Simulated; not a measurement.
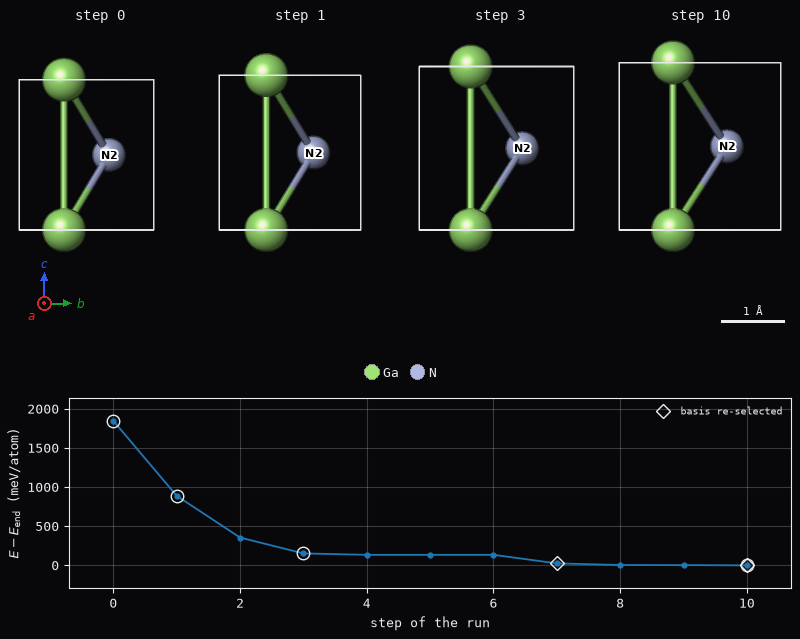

Frames of a relaxation of solid GaN (a generated structure, set up in P-6m2) (coarse preliminary run), marked on the history of the run. The picture is a ball-and-stick view of the cell of the calculation, seen along the a axis.

Case: V → Ga on all its sites, cell and atoms relaxed.

Level of theory: DFT PBE, scalar-relativistic, plane waves, PAW.

Input
```yaml
crystal:
  lattice:
    - [2.4887843092, 0.0, 0.0]
    - [-1.2443921546, 2.1553504363, 0.0]
    - [0.0, 0.0, 2.4033883778]
  atoms:
    - { symbol: Ga, position: [0.6666666667, 0.3333333333, 0.0] }
    - { symbol: "N", position: [0.3333333333, 0.6666666667, 0.5] }
basis:
  ecutwfc: 420
kpoints:
  mp_grid: { grid: [12, 12, 8] }
hamiltonian:
  xc: pbe
scf:
  occupations: { method: gaussian, width: 0.1 }
output:
  forces: true
  stress: true
  eigenvalues: true
relax:
  adjacent_minimum: "off"
  f_tol: 0.05
  max_steps: 60
  cell: { stress_tol: 0.5 }
```

Run as
```bash
dft run input.yaml --threads 1 --pin off --max-ram 2560MiB --backend cpu --events-out ev --progress --plain --runs-dir out
```

**Describe the path.**

No atom moves by more than 0.005 Å relative to the cell. Cell: a = b 2.489 → 2.987 Å (+20.0 %), c 2.403 → 2.681 Å (+11.5 %). Volume +60.6 %. Some distances before and after: Ga1–Ga1 2.489 → 2.987 Å, Ga1–N2 1.873 → 2.184 Å, Ga1–Ga1 (another image) 2.403 → 2.681 Å. Bond angles that change, for instance: Ga1–N2–Ga1 79.8° → 75.7°, Ga1–N2–Ga1 83.3° → 86.3°. The space group stays P-6m2 (No. 187). Over 8 accepted moves (10 points after the start) the energy falls by 1847 meV per atom. All forces vanish by symmetry, so only the cell relaxes. The pressure goes from 231.13 to −0.24 GPa. At 2 points the geometry stayed and the basis and grid were re-selected for the new cell (energy shift of 109 meV per atom at most each time). Energy changes below include the shifts from bases selected anew. From step 0 to 1: volume +13.7 %, energy −958 meV per atom. From step 1 to 3: volume +26.2 %, energy −736 meV per atom. From step 3 to 10: volume +12.0 %, energy −153 meV per atom.

| step | E − E(0), meV/atom | pressure, GPa | volume, Å³/atom | note |
| --- | --- | --- | --- | --- |
| 0 | 0.00 | 231.13 | 6.446 |  |
| 1 | -958.37 | 125.36 | 7.327 |  |
| 2 | -1491.59 | 56.19 | 8.298 |  |
| 3 | -1694.10 | 14.61 | 9.245 |  |
| 4 | -1712.05 | 1.68 | 9.631 |  |
| 5 | -1712.16 | 0.09 | 9.683 |  |
| 6 | -1712.17 | -0.01 | 9.686 |  |
| 7 | -1821.42 | 12.41 | 9.686 | same geometry, new basis |
| 8 | -1842.37 | 3.49 | 10.131 |  |
| 9 | -1843.68 | -0.18 | 10.354 |  |
| 10 | -1846.67 | -0.24 | 10.354 | same geometry, new basis |

Run time: the PBE cell relaxation behind this (2 atoms in its input) needed 60 s (wall time) on one thread of Intel Xeon at 2.5 GHz (Skylake/Cascade Lake), with a peak memory of 0.36 GiB. The host was shared, and the program was a development build.
